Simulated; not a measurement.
```cif
data_structure
_symmetry_space_group_name_H-M 'P 1'
_symmetry_Int_Tables_number 1
_cell_length_a 5.3560
_cell_length_b 5.3560
_cell_length_c 5.3560
_cell_angle_alpha 90.000
_cell_angle_beta 90.000
_cell_angle_gamma 90.000
_cell_volume 153.65
loop_
_atom_site_label
_atom_site_type_symbol
_atom_site_fract_x
_atom_site_fract_y
_atom_site_fract_z
_atom_site_occupancy
Co1 Co 0.00000 0.00000 0.00000 1
Co2 Co 0.50000 0.50000 0.00000 1
Co3 Co 0.50000 0.00000 0.50000 1
Co4 Co 0.00000 0.50000 0.50000 1
Si1 Si 0.75000 0.25000 0.25000 1
Si2 Si 0.25000 0.75000 0.25000 1
Si3 Si 0.25000 0.25000 0.75000 1
Si4 Si 0.75000 0.75000 0.75000 1
Si5 Si 0.25000 0.25000 0.25000 1
Si6 Si 0.75000 0.75000 0.25000 1
Si7 Si 0.75000 0.25000 0.75000 1
Si8 Si 0.25000 0.75000 0.75000 1
```

Space group Fm-3m; computed pressure about 5 GPa in this cell; spin-polarised.

The calculation used Kohn-Sham DFT of a periodic cell, PBEsol, built-in PAW.

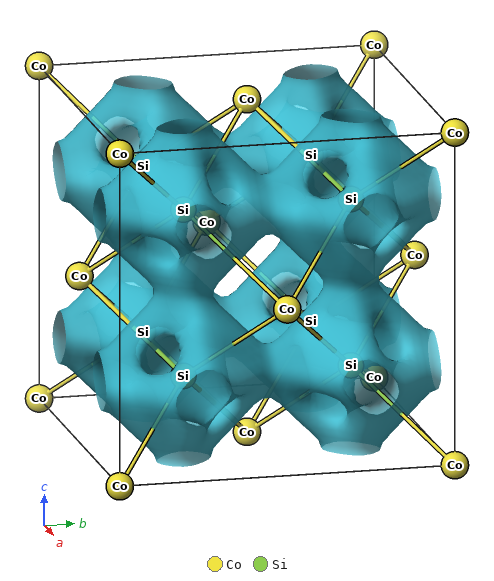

CoSi₂. Isosurface of the ELF at 0.55 (cyan), seen slightly off an axis. Only the valence region is drawn (cores and ρ < 0.01 e/Å³ removed). Sticks mark near contacts.

In a PAW calculation such maps are meaningful between the atoms, not at the nuclei.

**Identify the bonds, lone pairs and shells in this picture.**

At this value the surface marks out one network that runs through the whole crystal, counted in one cell of 12 atoms. Regions shared between cells count once.

Values along some short contacts:
Co–Si (2.32 Å): the ELF peaks at about 0.75 in the valence shell of Si, 0.9 Å from its nucleus, and is about 0.50 at the midpoint.

**Metal or insulator at this level of theory?**

It is metallic or semimetallic at this level of theory: no gap opens.

**Which magnetic arrangement did the calculation end in?**

Parallel moments, as they must be, since the calculation's own cell holds one magnetic site; site moments Co: +0.9 μB (×4) in one cell of 12 atoms, with smaller moments on Si (up to +0.14 μB).

Cost: the PBEsol single point behind this (3 atoms in its input) took 1.8 s of wall time on 2 threads of AMD EPYC 7R13 (Zen 3), with a peak memory of 0.35 GiB. Command: `dft run input.yaml --threads 2 --pin off --max-ram 5632MiB --backend cpu --events-out ev --progress --plain --runs-dir out`. The host was shared, and the program was a development build.
